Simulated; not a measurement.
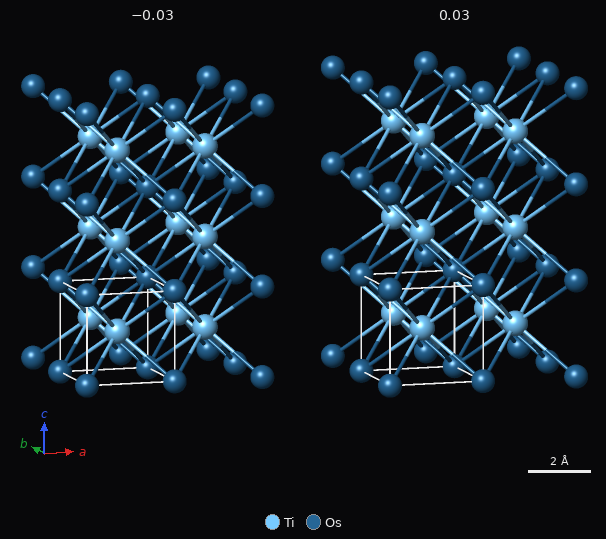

A crystal of TiOs (set up in Pm-3m), under equal strain along all axes (cell held, atoms fixed by symmetry), with energies (extrapolated to zero smearing) counted from the relaxed crystal, which is the row at zero. The picture shows the first and the last member. Style: ball-and-stick. Shown: the cell of the calculation, repeated 2 × 2 × 3 with one cell outlined, slightly off an axis.

Computed with an electronic-structure code: DFT PBEsol, scalar-relativistic, plane waves, PAW. (plane-wave cutoff 420 eV; k-point mesh 18 × 18 × 18; occupations gaussian; smearing width 0.1 eV; no spin polarisation)

```
strain  energy (meV/atom)  a (Å)
 −0.03             105.79  2.970
 −0.02                  ?      ?
 −0.01              10.90  3.031
   0.0               0.00  3.062
  0.01              10.56  3.093
  0.02              40.59  3.123
  0.03              88.23  3.154
```

> Estimate the missing row from the others, and compare with the calculation.

A parabola through three neighbouring rows (−0.03, −0.01, 0.0) gives, with Lagrange weights, (0.3333)(105.79) + (1.0000)(10.90) + (−0.3333)(0.00) = 46.16 meV/atom. The calculation gives 45.40 meV/atom (a = 3.001 Å). The estimate is 0.76 meV/atom too high. From the first member to the last: Ti–Ti 2.970 → 3.154 Å, Os–Ti 2.572 → 2.731 Å.

The whole series:

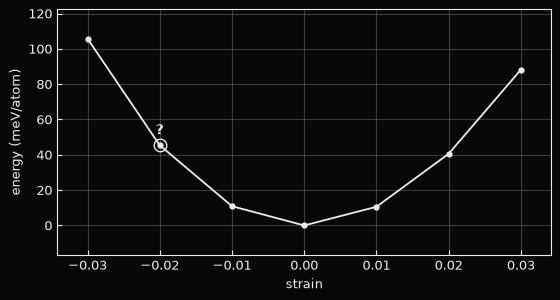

Whether another phase lies lower wasn't checked.

Time and hardware: 7 of the runs behind this (PBEsol single point; inputs of 2 atoms) took 4.7 to 7.3 s of wall time each (median 4.9 s), on one thread of AMD EPYC 7R43 (Zen 3) or Arm Neoverse V2. Launch command: `dft run input.yaml --threads 1 --pin off --max-ram 2560MiB --backend cpu --events-out ev --progress --plain --runs-dir out`. The hosts were shared with other jobs. The program was a development build.
